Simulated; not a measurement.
Geometry relaxation, with input and output: NiGe$_{8}$ (part 4 of 4)

Continued. System: NiGe$_{8}$ (slab, 9 atoms in the cell). Method: DFT PBEsol, scalar-relativistic, plane waves, PAW, spin-polarised; cutoff 420 eV, 9×9×1 k-mesh, Gaussian smearing of 0.1 eV, collinear spins. The structure derives from a Materials Project entry. The input holds or restrains some coordinates. It belongs to a series of runs on one base structure; here: Ni put at a hollow Ge-Ge site.

Geometry of the input (Å; fractional positions):
```
3.9970  0.0000  0.0000
-1.9985  3.4615  0.0000
0.0000  0.0000  29.7245
Ge 0.3333  0.6667  0.2860
Ge 0.6667  0.3333  0.3139
Ge 0.6667  0.3333  0.3969
Ge 0.3333  0.6667  0.4248
Ge 0.3333  0.6667  0.5073
Ge 0.6667  0.3333  0.5359
Ge 0.6667  0.3333  0.6200
Ge 0.3333  0.6667  0.6470
Ni 0.0000  0.0000  0.6739
```

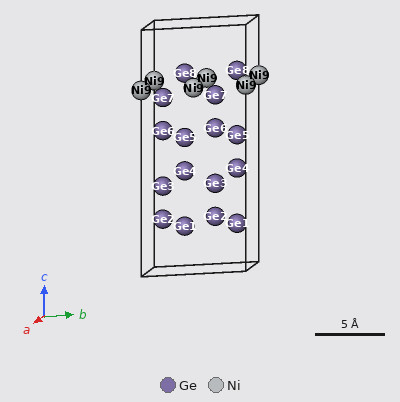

Fig. 1: The geometry at step 6 of the log (spheres-only view of the 1 × 2 repeat of the cell, with the vacuum cut short, seen slightly off an axis; atoms are numbered from 1 in the order of the input).

Trajectory as extended XYZ, continued:
```
9
Lattice="3.9970 0.0000 0.0000 -1.9985 3.4615 0.0000 0.0000 0.0000 29.7245" Properties=species:S:1:pos:R:3:forces:R:3 step=3 energy=-39830.48172
Ge    0.0000    2.3077    8.5000    0.0000   0.0000   0.0771
Ge    1.9985    1.1538    9.3300    0.0000   0.0000  -0.2990
Ge    1.9985    1.1538   11.7982    0.0000   0.0000   0.2015
Ge    0.0000    2.3077   12.6282    0.0000   0.0000   0.0218
Ge    0.0000    2.3077   15.1054    0.0000   0.0000   0.0628
Ge    1.9985    1.1538   15.9418    0.0000   0.0000   0.0209
Ge    1.9985    1.1538   18.4309    0.0000   0.0000   0.0583
Ge    0.0000    2.3077   19.5589    0.0000   0.0000   1.4357
Ni    0.0000    0.0000   19.7395    0.0000   0.0000  -1.5799
9
Lattice="3.9970 0.0000 0.0000 -1.9985 3.4615 0.0000 0.0000 0.0000 29.7245" Properties=species:S:1:pos:R:3:forces:R:3 step=4 energy=-39831.01160
Ge    0.0000    2.3077    8.5000    0.0000   0.0000   0.0773
Ge    1.9985    1.1538    9.3300    0.0000   0.0000  -0.3005
Ge    1.9985    1.1538   11.7982    0.0000   0.0000   0.1956
Ge    0.0000    2.3077   12.6282    0.0000   0.0000   0.0800
Ge    0.0000    2.3077   15.1180    0.0000   0.0000  -0.0111
Ge    1.9985    1.1538   15.9465    0.0000   0.0000   0.0963
Ge    1.9985    1.1538   18.4359    0.0000   0.0000   0.0163
Ge    0.0000    2.3077   19.7316    0.0000   0.0000   1.2221
Ni    0.0000    0.0000   19.5464    0.0000   0.0000  -1.3759
9
Lattice="3.9970 0.0000 0.0000 -1.9985 3.4615 0.0000 0.0000 0.0000 29.7245" Properties=species:S:1:pos:R:3:forces:R:3 step=5 energy=-39831.34087
Ge    0.0000    2.3077    8.5000    0.0000   0.0000   0.0700
Ge    1.9985    1.1538    9.3300    0.0000   0.0000  -0.3051
Ge    1.9985    1.1538   11.7982    0.0000   0.0000   0.1824
Ge    0.0000    2.3077   12.6282    0.0000   0.0000   0.1120
Ge    0.0000    2.3077   15.1222    0.0000   0.0000  -0.0078
Ge    1.9985    1.1538   15.9563    0.0000   0.0000   0.0419
Ge    1.9985    1.1538   18.4364    0.0000   0.0000   0.0006
Ge    0.0000    2.3077   19.9035    0.0000   0.0000   0.3650
Ni    0.0000    0.0000   19.3520    0.0000   0.0000  -0.4587
9
Lattice="3.9970 0.0000 0.0000 -1.9985 3.4615 0.0000 0.0000 0.0000 29.7245" Properties=species:S:1:pos:R:3:forces:R:3 step=6 energy=-39831.37319
Ge    0.0000    2.3077    8.5000    0.0000   0.0000   0.0644
Ge    1.9985    1.1538    9.3300    0.0000   0.0000  -0.3046
Ge    1.9985    1.1538   11.7982    0.0000   0.0000   0.1685
Ge    0.0000    2.3077   12.6282    0.0000   0.0000   0.0768
Ge    0.0000    2.3077   15.1156    0.0000   0.0000  -0.0201
Ge    1.9985    1.1538   15.9412    0.0000   0.0000   0.0082
Ge    1.9985    1.1538   18.4094    0.0000   0.0000   0.0348
Ge    0.0000    2.3077   19.9206    0.0000   0.0000   0.0977
Ni    0.0000    0.0000   19.2524    0.0000   0.0000  -0.1256
9
Lattice="3.9970 0.0000 0.0000 -1.9985 3.4615 0.0000 0.0000 0.0000 29.7245" Properties=species:S:1:pos:R:3:forces:R:3 step=7 energy=-39831.37561
Ge    0.0000    2.3077    8.5000    0.0000   0.0000   0.0612
Ge    1.9985    1.1538    9.3300    0.0000   0.0000  -0.3024
Ge    1.9985    1.1538   11.7982    0.0000   0.0000   0.1625
Ge    0.0000    2.3077   12.6282    0.0000   0.0000   0.0804
Ge    0.0000    2.3077   15.1136    0.0000   0.0000   0.0347
Ge    1.9985    1.1538   15.9496    0.0000   0.0000  -0.0281
Ge    1.9985    1.1538   18.4216    0.0000   0.0000  -0.0028
Ge    0.0000    2.3077   19.9445    0.0000   0.0000  -0.0081
Ni    0.0000    0.0000   19.2321    0.0000   0.0000   0.0026
9
Lattice="3.9970 0.0000 0.0000 -1.9985 3.4615 0.0000 0.0000 0.0000 29.7245" Properties=species:S:1:pos:R:3:forces:R:3 step=8 energy=-39831.37568
Ge    0.0000    2.3077    8.5000    0.0000   0.0000   0.0611
Ge    1.9985    1.1538    9.3300    0.0000   0.0000  -0.3038
Ge    1.9985    1.1538   11.7982    0.0000   0.0000   0.1642
Ge    0.0000    2.3077   12.6282    0.0000   0.0000   0.0756
Ge    0.0000    2.3077   15.1147    0.0000   0.0000  -0.0235
Ge    1.9985    1.1538   15.9388    0.0000   0.0000   0.0235
Ge    1.9985    1.1538   18.4099    0.0000   0.0000  -0.0054
Ge    0.0000    2.3077   19.9299    0.0000   0.0000   0.0057
Ni    0.0000    0.0000   19.2195    0.0000   0.0000   0.0026
```

Key numbers:

```csv
quantity,value
outcome,converged under the restraints of the input
electrons treated,130
free energy,−39831.3757 eV
"work function, top face",4.92 eV
"work function, bottom face",4.68 eV
Fermi energy,1.425 eV
gap on the k-point mesh,none (metallic)
net moment of the cell,−0.71 μB
integrated absolute moment,0.74 μB
final volume,411.25 Å³
work function (upper face),4.92 eV
"largest force (length of the vector) at the end, held atoms and coordinates included",0.304 eV/Å
hardware,"2 threads of Intel Xeon @ 2.50GHz (Skylake/Cascade Lake), 189 GiB of memory available, shared host"
wall time,14 min (CPU time 27 min)
peak memory,1.2 GiB
```

The electronic state found may not be the lowest one. Notes on the run: the exchange-correlation potential is rough where the density is thin.
